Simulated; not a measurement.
System: Na2Au.

The calculation's input:

```
crystal:
  lattice:
    - [-3.6763061801, 3.6763061801, 2.775235428]
    - [3.6763061801, -3.6763061801, 2.775235428]
    - [3.6763061801, 3.6763061801, -2.775235428]
  atoms:
    - { symbol: Na, position: [0.1746768248, 0.6746768248, 0.8493536496] }
    - { symbol: Na, position: [0.6746768248, 0.8253231752, 0.5] }
    - { symbol: Na, position: [0.8253231752, 0.3253231752, 0.1506463504] }
    - { symbol: Na, position: [0.3280432968, 0.1746768248, 0.5027201216] }
    - { symbol: Au, position: [0.75, 0.75, 0.0] }
    - { symbol: Au, position: [0.25, 0.25, 0.0] }
basis:
  ecutwfc: 500
  ecutrho_ratio: 4
kpoints:
  mp_grid: { grid: [6, 6, 6] }
hamiltonian:
  xc: r2scan
scf:
  occupations: { method: gaussian, width: 0.05 }
output:
  forces: true
  stress: true
  eigenvalues: true
  write_density: true
  write_potential: true
  elf: true
  volumetric_format: npy
```

Run with:

```sh
dft run input.yaml --threads 4 --pin off --max-ram 7168MiB --backend cpu --events-out ev --progress --plain --runs-dir out
```

Below, planes, directions and counts refer to the conventional cell (a = 10.40 Å, b = 5.55 Å, c = 7.35 Å, α = 90.00°, β = 135.00°, γ = 90.00°).

Space group Cm; started from the Na2Au prototype; changed on purpose from its base cell (atom 4 (Na) moved 0.02 A along y).

Theory: DFT r2SCAN, scalar-relativistic, plane waves, PAW.

### What can the converged valence pseudo-density and electron localisation function tell about the bonding?

Au–Au (2.78 Å): ρ at the midpoint is about 0.38 e/Å³; the ELF is about 0.30 at the midpoint (no localised pair shows between them).
Na–Au (3.05 Å): the density is about 0.14 e/Å³ at the midpoint, with its minimum of 0.08 e/Å³ about 1.2 Å from Na; the ELF is about 0.30 at the midpoint; no shared electron pair shows on this line.

### Metal or insulator at this level of theory?

It has no gap at the Fermi level at this level of theory.

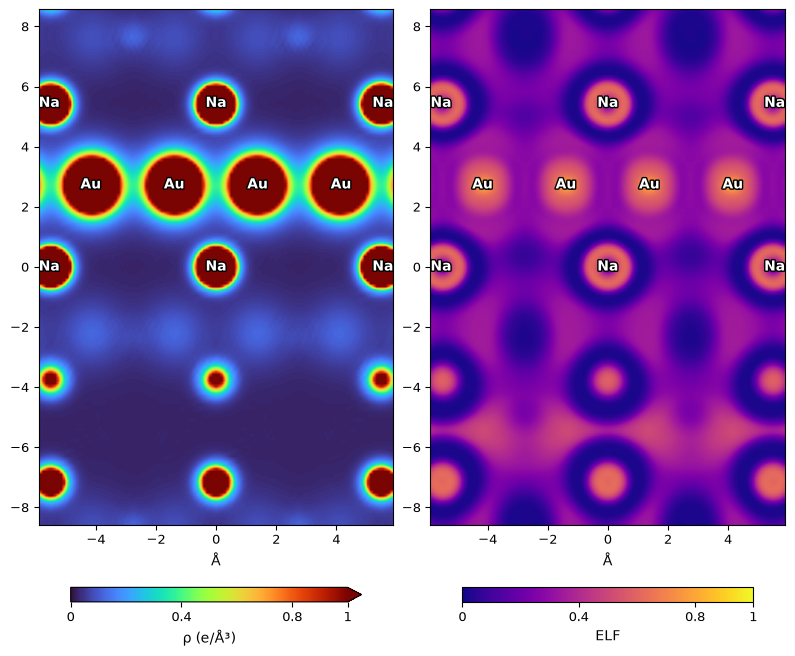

Computed valence pseudo-density and electron localisation function on the (101) plane of the conventional cell, in this order. Atoms just off the plane (Na, 0.5 Å away) can leave unmarked features too.

The density is the valence pseudo-density of a PAW calculation; it isn't the true density close to the nuclei.

Time and hardware: the r2SCAN single point behind this (6 atoms in its input) needed 25 s of wall time on 4 threads of Arm Neoverse V2, with a peak memory of 0.98 GiB. The host was shared, so the time is rough. The program was a development build.
